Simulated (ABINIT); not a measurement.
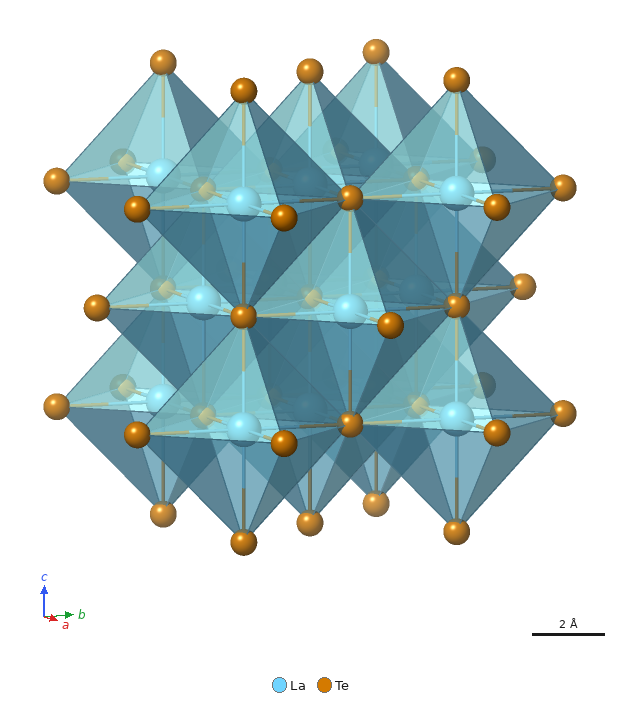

*The structure as given in the input (polyhedral view of the cell 4 times as large as that of the calculation, set on its symmetry axes, seen slightly off an axis; polyhedra are completed across the faces of the cell). An atom can appear more than once, as a periodic image.*

# Run report: LaTe, phonon bands calculation (part 1 of 4)

System: LaTe (2 atoms in the cell).
Method: Kohn-Sham DFT of a periodic cell, LDA, JTH PAW LDA v2.0, no spin polarisation (ABINIT 10.8.3).

The structure derives from an entry of the Crystallography Open Database.

### Input
```
ndtset 4

pp_dirpath "./"
pseudos "La.LDA_PW-JTH.xml, Te.LDA_PW-JTH.xml"

acell 4.4863867586 4.4863867586 4.4863867586 Angstrom
rprim
     0.0000000000     0.7071067812     0.7071067812
     0.7071067812     0.0000000000     0.7071067812
     0.7071067812     0.7071067812     0.0000000000
ntypat 2
znucl 57 52
natom 2
typat 1 2
chkprim 0
chksymtnons 0
tolsym 1.0e-6
xred
            0.0            0.0            0.0
            1/2            1/2            1/2

ecut 20.0
pawecutdg 40.0
ecutsm 0.5

ngkpt 4 4 4
nshiftk 4
shiftk
     0.5000000000     0.5000000000     0.5000000000
     0.5000000000     0.0000000000     0.0000000000
     0.0000000000     0.5000000000     0.0000000000
     0.0000000000     0.0000000000     0.5000000000

ixc 7

nband 20
occopt 3
tsmear 0.00183747

nstep 80

prteig 0
prtebands 0
prtwf 0
prtden 0
prtpot 0

kptopt1 1
tolvrs1 1.0e-11
prtwf1 1
tolwfr1 1.0e-14
nbdbuf1 4
nline1 6

rfphon2 1
rfatpol2 1 2
rfdir2 1 1 1
getwfk2 1
kptopt2 2
nqpt2 1
qpt2 0.0 0.0 0.0
tolvrs2 1.0e-8

rfphon3 1
rfatpol3 1 2
rfdir3 1 1 1
getwfk3 1
kptopt3 3
nqpt3 1
qpt3 1/2 0.0 0.0
tolvrs3 1.0e-8

rfphon4 1
rfatpol4 1 2
rfdir4 1 1 1
getwfk4 1
kptopt4 3
nqpt4 1
qpt4 1/2 1/2 0.0
tolvrs4 1.0e-8
```

### File mrgddb.in
```
merged_DDB
LaTe
4
runo_DS1_DDB
runo_DS2_DDB
runo_DS3_DDB
runo_DS4_DDB
```

### File anaddb.abi
```
ddb_filepath "merged_DDB"
output_file "anaddb.abo"
outdata_prefix "ana"
asr 1
chneut 0
dipdip 0
dieflag 0
enunit 0
ifcflag 1
brav 1
ngqpt 2 2 2
nqshft 1
q1shft 0.0 0.0 0.0
nqpath 10
ndivsm 6
qpath
     0.0000000000     0.0000000000     0.0000000000
     0.5000000000     0.0000000000     0.5000000000
     0.5000000000     0.2500000000     0.7500000000
     0.3750000000     0.3750000000     0.7500000000
     0.0000000000     0.0000000000     0.0000000000
     0.5000000000     0.5000000000     0.5000000000
     0.6250000000     0.2500000000     0.6250000000
     0.5000000000     0.2500000000     0.7500000000
     0.5000000000     0.5000000000     0.5000000000
     0.3750000000     0.3750000000     0.7500000000
prtdos 2
ng2qpt 20 20 20
dosdeltae 2.0e-5
```

Run on 1 thread of Arm Neoverse V2, 24 GiB of memory available, shared host.

Launched with:
```bash
abinit run.abi > log 2>&1
mrgddb < mrgddb.in > mrgddb.log 2>&1
anaddb anaddb.abi > anaddb.log 2>&1
```

### Output
```
.Version 10.8.3 of ABINIT
 DATASET    1 : space group Fm -3 m (#225); Bravais cF (face-center cubic)
================================================================================
 Values of the parameters that define the memory need for DATASET  1.
     intxc =       0    ionmov =       0      iscf =      17    lmnmax =      32
     lnmax =       8     mgfft =      36  mpssoang =       4    mqgrid =    3001
     natom =       2  nloc_mem =       2    nspden =       1   nspinor =       1
    nsppol =       1      nsym =      48    n1xccc =       1    ntypat =       2
    occopt =       3   xclevel =       1
       mpw =        1862          nfft =       46656          nkpt =          10
 PAW method is used; the additional fine FFT grid is defined by:
   mgfftf=        50    nfftf =    125000
================================================================================
================================================================================

 DATASET    2 : space group Fm -3 m (#225); Bravais cF (face-center cubic)
================================================================================
 Values of the parameters that define the memory need for DATASET  2 (RF).
     intxc =       0      iscf =       7    lmnmax =      32     lnmax =       8
     mgfft =      36  mpssoang =       4    mqgrid =    3001     natom =       2
  nloc_mem =       2    nspden =       1   nspinor =       1    nsppol =       1
      nsym =      48    n1xccc =       1    ntypat =       2    occopt =       3
   xclevel =       1
      nfft =       46656          nkpt =         128
================================================================================
================================================================================

 DATASET    3 : space group Fm -3 m (#225); Bravais cF (face-center cubic)
================================================================================
 Values of the parameters that define the memory need for DATASET  3 (RF).
     intxc =       0      iscf =       7    lmnmax =      32     lnmax =       8
     mgfft =      36  mpssoang =       4    mqgrid =    3001     natom =       2
  nloc_mem =       2    nspden =       1   nspinor =       1    nsppol =       1
      nsym =      48    n1xccc =       1    ntypat =       2    occopt =       3
   xclevel =       1
      nfft =       46656          nkpt =         256
================================================================================
================================================================================

 DATASET    4 : space group Fm -3 m (#225); Bravais cF (face-center cubic)
================================================================================
 Values of the parameters that define the memory need for DATASET  4 (RF).
     intxc =       0      iscf =       7    lmnmax =      32     lnmax =       8
     mgfft =      36  mpssoang =       4    mqgrid =    3001     natom =       2
  nloc_mem =       2    nspden =       1   nspinor =       1    nsppol =       1
      nsym =      48    n1xccc =       1    ntypat =       2    occopt =       3
   xclevel =       1
      nfft =       46656          nkpt =         256
================================================================================
================================================================================

--------------------------------------------------------------------------------
------------- Echo of variables that govern the present computation ------------
--------------------------------------------------------------------------------
 -outvars: echo values of preprocessed input variables --------
            acell      8.4780422687E+00  8.4780422687E+00  8.4780422687E+00 Bohr
              amu      1.38905500E+02  1.27600000E+02
          chkprim           0
      chksymtnons           0
             ecut      2.00000000E+01 Hartree
           ecutsm      5.00000000E-01 Hartree
           getwfk1          0
           getwfk2          1
           getwfk3          1
           getwfk4          1
             iscf1         17
             iscf2          7
             iscf3          7
             iscf4          7
              ixc           7
           jdtset        1    2    3    4
                       outvar_i_n : Printing only first  50 k-points.
           kptopt1          1
           kptopt2          2
           kptopt3          3
           kptopt4          3
         kptrlatt        4   -4    4     -4    4    4     -4   -4    4
          kptrlen      4.79590494E+01
            natom           2
            nband1         20
            nband2         20
            nband3         20
            nband4         20
           nbdbuf1          4
           nbdbuf2          2
           nbdbuf3          2
           nbdbuf4          2
           ndtset           4
            ngfft          36      36      36
          ngfftdg          50      50      50
             nkpt1         10
             nkpt2        128
             nkpt3        256
             nkpt4        256
            nline1          6
            nline2          4
            nline3          4
            nline4          4
             nqpt1          0
             nqpt2          1
             nqpt3          1
             nqpt4          1
            nstep          80
             nsym          48
           ntypat           2
                       prtocc : prtvol=0, do not print more k-points.
                       prtocc : prtvol=0, do not print more k-points.
                       prtocc : prtvol=0, do not print more k-points.
           occopt           3
        optdriver1          0
        optdriver2          1
        optdriver3          1
        optdriver4          1
        pawecutdg      4.00000000E+01 Hartree
           prtden           0
        prtebands           0
           prteig           0
            prtwf1          1
            prtwf2          0
            prtwf3          0
            prtwf4          0
              qpt1     0.00000000E+00  0.00000000E+00  0.00000000E+00
              qpt2     0.00000000E+00  0.00000000E+00  0.00000000E+00
              qpt3     5.00000000E-01  0.00000000E+00  0.00000000E+00
              qpt4     5.00000000E-01  5.00000000E-01  0.00000000E+00
           rfphon1          0
           rfphon2          1
           rfphon3          1
           rfphon4          1
            rprim      0.0000000000E+00  7.0710678120E-01  7.0710678120E-01
                       7.0710678120E-01  0.0000000000E+00  7.0710678120E-01
                       7.0710678120E-01  7.0710678120E-01  0.0000000000E+00
           shiftk      5.00000000E-01  5.00000000E-01  5.00000000E-01
          spgroup         225
           tolsym      1.00000000E-06
           tolvrs1     1.00000000E-11
           tolvrs2     1.00000000E-08
           tolvrs3     1.00000000E-08
           tolvrs4     1.00000000E-08
           tolwfr1     1.00000000E-14
           tolwfr2     0.00000000E+00
           tolwfr3     0.00000000E+00
           tolwfr4     0.00000000E+00
           tsmear      1.83747000E-03 Hartree
            typat      1  2
           useylm           1
                       outvars : Printing only first  50 k-points.
           xangst      0.0000000000E+00  0.0000000000E+00  0.0000000000E+00
                       3.1723545001E+00  3.1723545001E+00  3.1723545001E+00
            xcart      0.0000000000E+00  0.0000000000E+00  0.0000000000E+00
                       5.9948811795E+00  5.9948811795E+00  5.9948811795E+00
             xred      0.0000000000E+00  0.0000000000E+00  0.0000000000E+00
                       5.0000000000E-01  5.0000000000E-01  5.0000000000E-01
            znucl       57.00000   52.00000

================================================================================

 chkinp: Checking input parameters for consistency, jdtset=   1.

 chkinp: Checking input parameters for consistency, jdtset=   2.

 chkinp: Checking input parameters for consistency, jdtset=   3.

 chkinp: Checking input parameters for consistency, jdtset=   4.

================================================================================
== DATASET  1 ==================================================================

--- !DatasetInfo
iteration_state: {dtset: 1, }
dimensions: {natom: 2, nkpt: 10, mband: 20, nsppol: 1, nspinor: 1, nspden: 1, mpw: 1862, }
cutoff_energies: {ecut:  20.0, pawecutdg:  40.0, }
electrons: {nelect:   1.70000000E+01, charge:   0.00000000E+00, occopt:   3.00000000E+00, tsmear:   1.83747000E-03, }
meta: {optdriver: 0, ionmov: 0, optcell: 0, iscf: 17, paral_kgb: 0, }
...

 Exchange-correlation functional for the present dataset will be:
  LDA: Perdew-Wang 92 LSD fit to Ceperley-Alder data - ixc=7
  J.P.Perdew and Y.Wang, PRB 45, 13244 (1992)

 Real(R)+Recip(G) space primitive vectors, cartesian coordinates (Bohr,Bohr^-1):
 R(1)=  0.0000000  5.9948812  5.9948812  G(1)= -0.0834045  0.0834045  0.0834045
 R(2)=  5.9948812  0.0000000  5.9948812  G(2)=  0.0834045 -0.0834045  0.0834045
 R(3)=  5.9948812  5.9948812  0.0000000  G(3)=  0.0834045  0.0834045 -0.0834045
 Unit cell volume ucvol=  4.3089528E+02 bohr^3
 Angles (23,13,12)=  6.00000000E+01  6.00000000E+01  6.00000000E+01 degrees

 Coarse grid specifications (used for wave-functions):

 getcut: wavevector=  0.0000  0.0000  0.0000  ngfft=  36  36  36
         ecut(hartree)=     20.000   => boxcut(ratio)=   2.10924

 Fine grid specifications (used for densities):

 getcut: wavevector=  0.0000  0.0000  0.0000  ngfft=  50  50  50
         ecut(hartree)=     40.000   => boxcut(ratio)=   2.07230

--- Pseudopotential description ------------------------------------------------
- pspini: atom type   1  psp file is ./La.LDA_PW-JTH.xml
 Pseudopotential format is: paw10
 basis_size (lnmax)=  8 (lmn_size= 32), orbitals=   0   0   1   1   2   2   3   3
 Spheres core radius: rc_sph= 2.51647158
 Shapefunction is SIN type: shapef(r)=[sin(pi*r/rshp)/(pi*r/rshp)]**2
 Radius for shape functions =  1.95079210
 Compensation charge density is not taken into account in XC energy/potential

- pspini: atom type   2  psp file is ./Te.LDA_PW-JTH.xml
 Pseudopotential format is: paw10
 basis_size (lnmax)=  4 (lmn_size=  8), orbitals=   0   0   1   1
 Spheres core radius: rc_sph= 2.31107438
 Shapefunction is SIN type: shapef(r)=[sin(pi*r/rshp)/(pi*r/rshp)]**2
 Radius for shape functions =  2.10488624
 Compensation charge density is not taken into account in XC energy/potential

   2.93935958E+03                                ecore*ucvol(ha*bohr**3)
--------------------------------------------------------------------------------

================================================================================

--- !BeginCycle
iteration_state: {dtset: 1, }
solver: {iscf: 17, nstep: 80, nline: 6, wfoptalg: 10, }
tolerances: {tolwfr: 1.00E-14, tolvrs: 1.00E-11, }
...

     iter   Etot(hartree)      deltaE(h)  residm     nres2
 ETOT  1  -40.591659870667    -4.059E+01 3.403E-01 7.027E-01
 ETOT  2  -40.733729749260    -1.421E-01 6.328E-06 4.788E-01
 ETOT  3  -40.732625021531     1.105E-03 4.429E-04 8.876E-02
 ETOT  4  -40.732380145299     2.449E-04 7.104E-05 3.758E-03
 ETOT  5  -40.732381879888    -1.735E-06 1.773E-06 7.473E-04
 ETOT  6  -40.732381257836     6.221E-07 1.079E-06 4.487E-05
 ETOT  7  -40.732381233765     2.407E-08 1.286E-07 3.500E-06
 ETOT  8  -40.732381232624     1.141E-09 3.972E-09 4.588E-07
 ETOT  9  -40.732381231767     8.570E-10 1.278E-09 3.926E-08
 ETOT 10  -40.732381231794    -2.701E-11 3.894E-11 3.647E-09
 ETOT 11  -40.732381231794     8.669E-13 2.611E-12 2.847E-10
 ETOT 12  -40.732381231795    -1.009E-12 1.595E-13 2.185E-11
 ETOT 13  -40.732381231794     1.776E-13 9.985E-15 6.292E-13

 At SCF step   13  max residual=  9.98E-15 < tolwfr=  1.00E-14 AND nres2   =  6.29E-13 < tolvrs=  1.00E-11 =>converged.

 Cartesian components of stress tensor (hartree/bohr^3)
  sigma(1 1)= -5.41571870E-06  sigma(3 2)=  0.00000000E+00
  sigma(2 2)= -5.41571870E-06  sigma(3 1)=  0.00000000E+00
  sigma(3 3)= -5.41571870E-06  sigma(2 1)=  0.00000000E+00

--- !ResultsGS
iteration_state: {dtset: 1, }
comment   : Summary of ground state results
lattice_vectors:
- [  0.0000000,   5.9948812,   5.9948812, ]
- [  5.9948812,   0.0000000,   5.9948812, ]
- [  5.9948812,   5.9948812,   0.0000000, ]
lattice_lengths: [   8.47804,    8.47804,    8.47804, ]
lattice_angles: [ 60.000,  60.000,  60.000, ] # degrees, (23, 13, 12)
lattice_volume:   4.3089528E+02
convergence: {deltae:  1.776E-13, res2:  6.292E-13, residm:  9.985E-15, diffor: null, }
etotal    :  -4.07323812E+01
entropy   :   0.00000000E+00
fermie    :  -1.65761666E-02
cartesian_stress_tensor: # hartree/bohr^3
- [ -5.41571870E-06,   0.00000000E+00,   0.00000000E+00, ]
- [  0.00000000E+00,  -5.41571870E-06,   0.00000000E+00, ]
- [  0.00000000E+00,   0.00000000E+00,  -5.41571870E-06, ]
pressure_GPa:   1.5934E-01
xred      :
- [  0.0000E+00,   0.0000E+00,   0.0000E+00, La]
- [  5.0000E-01,   5.0000E-01,   5.0000E-01, Te]
cartesian_forces: # hartree/bohr
- [ -0.00000000E+00,  -0.00000000E+00,  -0.00000000E+00, ]
- [ -0.00000000E+00,  -0.00000000E+00,  -0.00000000E+00, ]
force_length_stats: {min:   0.00000000E+00, max:   0.00000000E+00, mean:   0.00000000E+00, }
...

 Integrated electronic density in atomic spheres:
 ------------------------------------------------
 Atom  Sphere_radius  Integrated_density
    1        2.51647          7.94804732
    2        2.31107          3.24801051

================================================================================

 ----iterations are completed or convergence reached----

 Mean square residual over all n,k,spin=   53.921E-16; max=  99.849E-16
 reduced coordinates (array xred) for    2 atoms
       0.000000000000      0.000000000000      0.000000000000
       0.500000000000      0.500000000000      0.500000000000
 rms dE/dt=  0.0000E+00; max dE/dt=  0.0000E+00; dE/dt below (all hartree)
    1       0.000000000000      0.000000000000      0.000000000000
    2       0.000000000000      0.000000000000      0.000000000000
```

The ABINIT run behind this took 29 min of wall time on one thread of Arm Neoverse V2. The machine was shared with other jobs.
